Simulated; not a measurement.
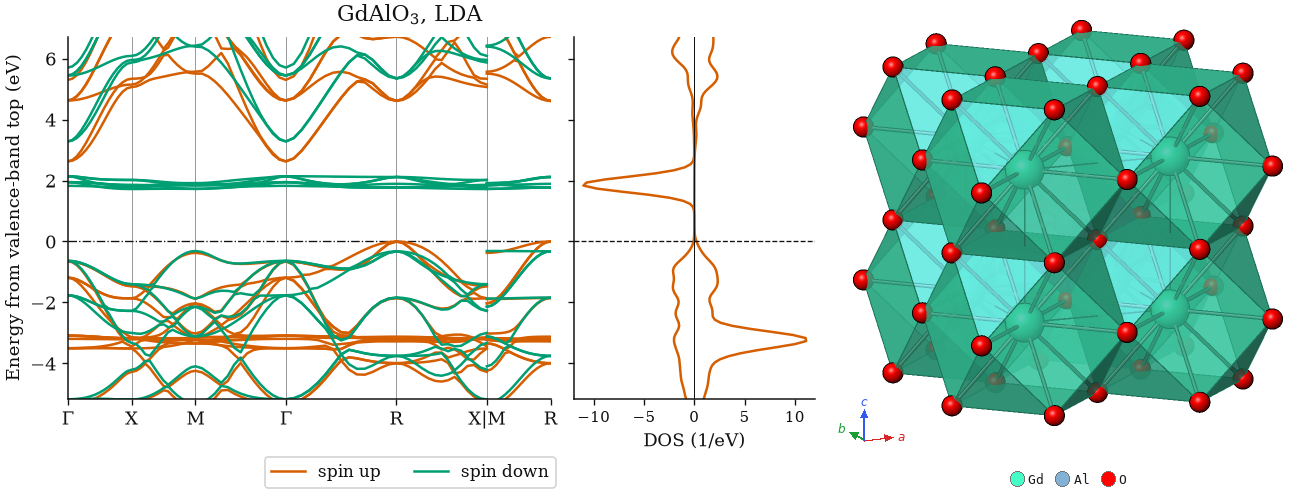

Band structure and density of states, beside the structure. Energies are counted from the top of the valence band. Spin-down states are drawn negative. The DOS curve is built from the levels of the k mesh with Gaussians 0.55 eV wide, which also blur the band edges; ripples of that width can come from the mesh.

System: cubic perovskite-type GdAlO$_{3}$, space group Pm-3m, 5 atoms in the cell.

```cif
data_structure
_symmetry_space_group_name_H-M 'Pm-3m'
_symmetry_Int_Tables_number 221
_cell_length_a 3.7353
_cell_length_b 3.7353
_cell_length_c 3.7353
_cell_angle_alpha 90.000
_cell_angle_beta 90.000
_cell_angle_gamma 90.000
_cell_volume 52.12
loop_
_atom_site_label
_atom_site_type_symbol
_atom_site_symmetry_multiplicity
_atom_site_Wyckoff_symbol
_atom_site_fract_x
_atom_site_fract_y
_atom_site_fract_z
_atom_site_occupancy
Gd1 Gd 1 a 0.00000 0.00000 0.00000 1
Al1 Al 1 b 0.50000 0.50000 0.50000 1
O1 O 3 c 0.50000 0.50000 0.00000 1
```

Method: LDA, built-in PAW, collinear spin, ferromagnetic start, no spin-orbit coupling, 7×7×7 k mesh, 420 eV cutoff, Fermi-Dirac smearing of 0.05 eV.

Metal, semiconductor or insulator, and what is the gap?

Answer. A semiconductor. The gap along this path is 1.72 eV and indirect, from the valence-band top at R to the conduction-band bottom at X; the smallest direct gap within one spin is 2.04 eV, at M. The top filled level has spin up and the bottom empty one spin down.

What do the unequal spin channels mean for the moment?

Answer. The two spin channels differ: the cell has a net moment of 7.0 μB, with spin up in the majority.

The run ends ferromagnetic, with 7.00 μB a cell. A cell with one magnetic atom can't hold antiferromagnetic order, which such compounds often take. Spin-orbit coupling is left out, which matters for Gd. The PAW data sets were made with another functional. Semilocal functionals put the empty 4f levels of Gd too low. LDA, GGA and most meta-GGA functionals understate gaps. The cell is at −12 GPa in this functional. The cell comes from a database of computed structures, and whether it is the stable form of this composition wasn't checked.

A run of the LDA band structure behind this (5 atoms in its input) took 15 s of wall time on 2 threads of Arm Neoverse N1, with a peak memory of 0.38 GiB. Command: `dft run input.yaml --threads 2 --pin off --max-ram 5632MiB --backend cpu --events-out ev --progress --plain --runs-dir out`. The host was shared, so the time is rough. The program was a development build.
